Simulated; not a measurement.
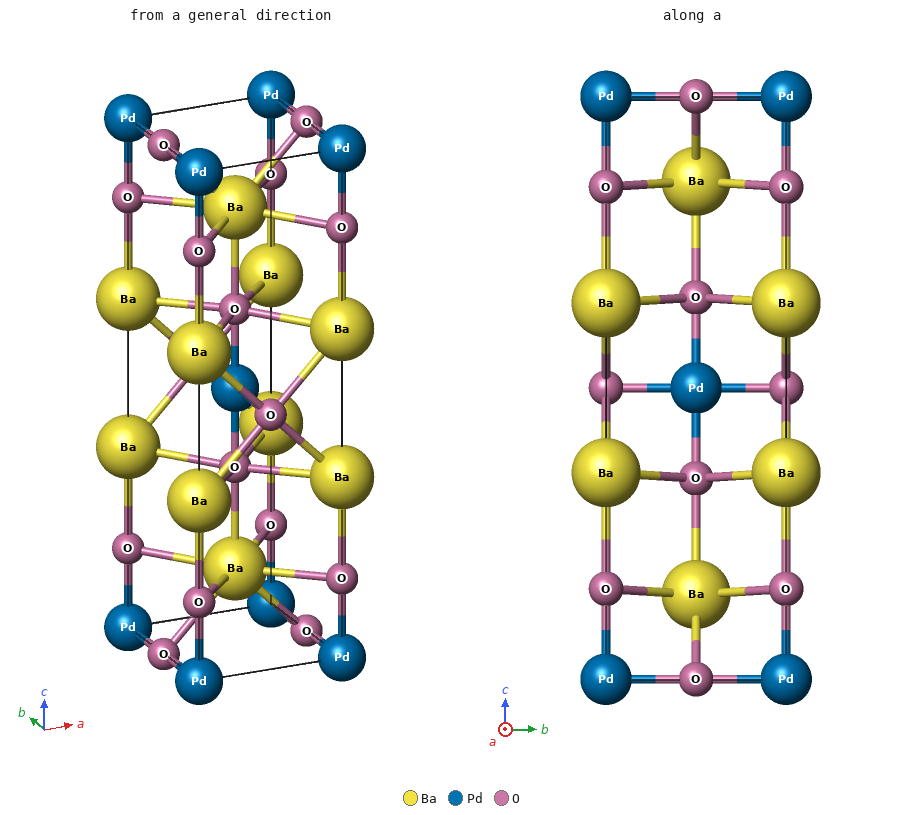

An orthographic ball-and-stick view of the structure, from a general direction and along the a axis. The conventional unit cell is outlined; an atom on or near a face, edge or corner is repeated at each equivalent position.

Unit-cell dimensions: a = 3.81 Å, b = 4.06 Å, c = 13.15 Å, α = 90.00°, β = 90.00°, γ = 90.00°.

> Read off the composition.

Ba2PdO3. The cell holds 4 Ba, 2 Pd, 6 O, counting shared atoms by their share.

> Give the crystal system and centring.

Body-centred orthorhombic.

> What is the coordination of Pd?

Each Pd has four O in a square planar arrangement at about 2.0 Å.

> Is the bonded network molecular, chain-like, layered or three-dimensional?

With all bonds counted the structure is a three-dimensional framework. Leaving out the bonds to Ba, what remains is PdO3 chains along [010].

The cell started as a structure as deposited in the Crystallography Open Database. Earlier steps of the study, as a rule a relaxation of our own, may have changed the cell and positions, so they can lie some per cent off the listed ones. It went into a calculation with the program.

The PBEsol single point behind this (12 atoms in its input) took 2.6 min of wall time on one thread of Arm Neoverse V1, with a peak memory of 1.1 GiB. The command was `dft run input.yaml --threads 1 --pin off --max-ram 2560MiB --backend cpu --events-out ev --progress --plain --runs-dir out`. The host was shared, and the program was a development build.
